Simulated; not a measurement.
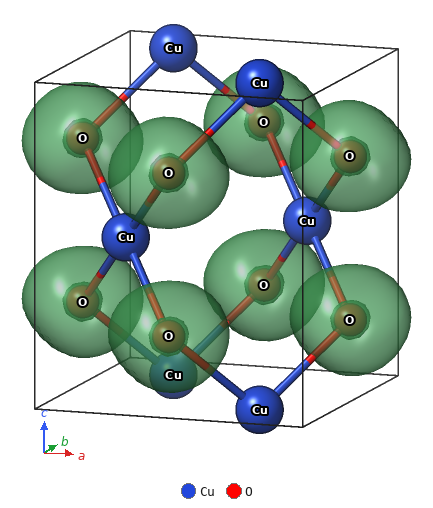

Figure 1: CuO. Isosurface of the ELF at 0.6 (green), seen slightly off an axis. Only the valence region is drawn (cores and ρ < 0.01 e/Å³ removed). Sticks mark near contacts.

Space group Cccm; a structure from a database of computed crystals, not necessarily the ambient phase; changed on purpose from its base cell (strain along c alone, the other axes held, atoms relaxed: -6.0 %); computed pressure about 16 GPa in this cell; computed without spin polarisation.

Theory: DFT PBEsol, scalar-relativistic, plane waves, PAW.

> Identify the bonds, lone pairs and shells in this picture.

The surface consists of four regions wrapped around O (the valence shell of each), counted in one cell of 8 atoms. Any copies at cell faces, edges or corners count once. Along the contacts the grid gives the following. Cu–O (1.88 Å): the ELF peaks at about 0.85 in the valence shell of O, 0.6 Å from its nucleus, and is about 0.25 at the midpoint (no shared electron pair shows on this line).

> Does the calculation give a band gap?

It has no gap at the Fermi level in this calculation; for some compounds with open d or f shells that is a failure of the functional, or of the magnetic order tried, and not a property.

Timing: the PBEsol single point behind this (8 atoms in its input) needed 41 s of wall time on one thread of Intel Xeon Platinum 8375C (Ice Lake), with a peak memory of 0.8 GiB. The command was `dft run input.yaml --threads 1 --pin off --max-ram 2560MiB --backend cpu --events-out ev --progress --plain --runs-dir out`. The host was shared, so the time is rough. The program was a development build.
